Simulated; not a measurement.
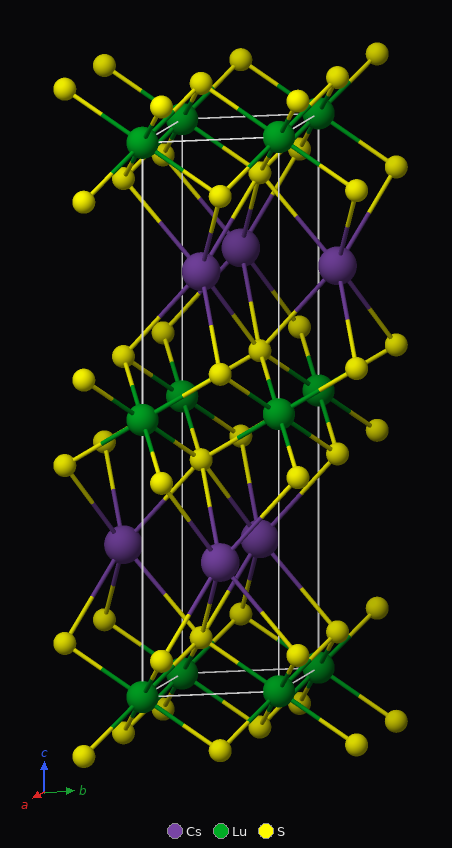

Structure drawing (ball-and-stick), viewed slightly off an axis. The conventional unit cell is drawn as a box. Periodic images bonded to atoms of the box are shown as well.

CsLuS2, space group P6_3/mmc (No. 194), a = 3.998 Å, b = 3.998 Å, c = 16.040 Å, α = 90.00°, β = 90.00°, γ = 120.00°. It goes back to a structure listed in the Materials Project. Earlier steps of the study, as a rule a relaxation of our own, may have changed the cell and positions, so they can lie some per cent off the listed ones. The program was used for an electronic-structure calculation on it.

This one geometry was computed with an electronic-structure code (DFT, plane waves, PAW) at five levels of theory: PBE with spin-orbit coupling, r2SCAN, PBE0, PBE and HSE06. It was relaxed beforehand with r2SCAN.

How does the band gap change with the level of theory?

Answer. PBE with spin-orbit coupling: a gap of 2.07 eV, indirect; PBE: a gap of 2.13 eV, indirect; r2SCAN: a gap of 2.51 eV, indirect; HSE06: a gap of 3.09 eV, indirect; PBE0: a gap of 3.78 eV, indirect.

Collect the results in a table.

Answer.
| level | cutoff (eV) | k-mesh of the run's cell | gap (eV) | pressure (GPa) |
| --- | --- | --- | --- | --- |
| PBE with spin-orbit coupling | 420 | 12×12×2 | 2.07 | 0.7 |
| r2SCAN | 500 | 12×12×2 | 2.51 | 0.0 |
| PBE0 | 420 | 6×6×2 | 3.78 | 0.4 |
| PBE | 420 | 12×12×2 | 2.13 | 0.8 |
| HSE06 | 420 | 6×6×2 | 3.09 | 0.5 |

Gaps are taken on the k-mesh, the band path or extra points of each run.

Cost: 5 timed runs behind this (inputs of 8 atoms) took 16 s to 5.2 min of wall time each (median 2.4 min), on 4 threads of Arm Neoverse V1. For example: PBE band structure, 16 s; r2SCAN single point, 21 s; PBE0 single point, 5.1 min; HSE06 single point, 5.2 min. Launch command: `dft run input.yaml --threads 4 --pin off --max-ram 5529MiB --backend cpu --events-out ev --progress --plain --runs-dir out`. This isn't a like-for-like benchmark. The hosts were shared, and the program was a development build.
